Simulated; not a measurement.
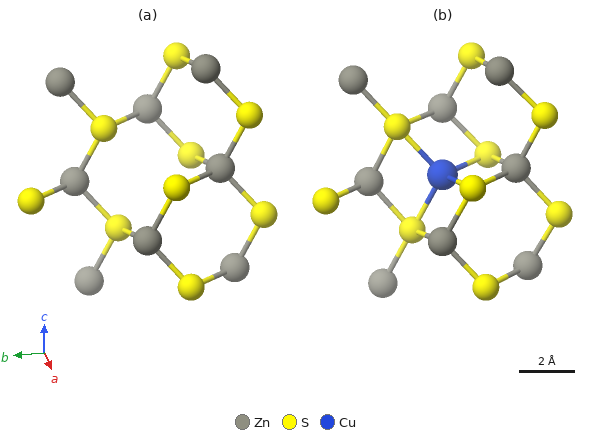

Left: perfect ZnS. Right: the same region with one point defect, after relaxing the atoms in a supercell of 32 sites. Style: ball-and-stick. Shown: the atoms within 5.4 Å of one point, in a slice 4.2 Å thick across the line of sight, from a free direction.

All numbers below come from DFT PBE, scalar-relativistic, plane waves, PAW. (plane-wave cutoff 420 eV; k-point mesh 2 × 2 × 2; occupations gaussian; smearing width 0.01 eV; mesh shifted by (0.5, 0.5, 0.5); collinear spin) The cell is small and the k-mesh coarse, so the numbers are rough. The axes drawn are those of the host's conventional cell.

**Which defect is it?**

An extra copper atom is put between the host's atoms (an interstitial).

The charge state of the cell is 0.

**What does the relaxation do around it?**

The Cu atom starts with 4 S at 2.36 Å, 6 Zn at 2.72 Å around its place and ends with 4 S at 2.45 Å, 6 Zn at 2.75 Å. Of the host's atoms, a zinc atom moves furthest from its site, by 0.11 Å. Relaxing the atoms from the host's sites lowers the energy by 0.21 eV. At a tolerance of 0.02 Å the relaxed supercell has space group I-43m.

Wall times, where recorded: PBE single point (32 atoms), 16 s on 4 threads of Arm Neoverse V1; PBE relaxation (33 atoms), 97 s on 4 threads of Intel Xeon Platinum 8488C (Sapphire Rapids). Each time covers all that its run computed. The machines were shared, so the times are rough. The program was a development build.
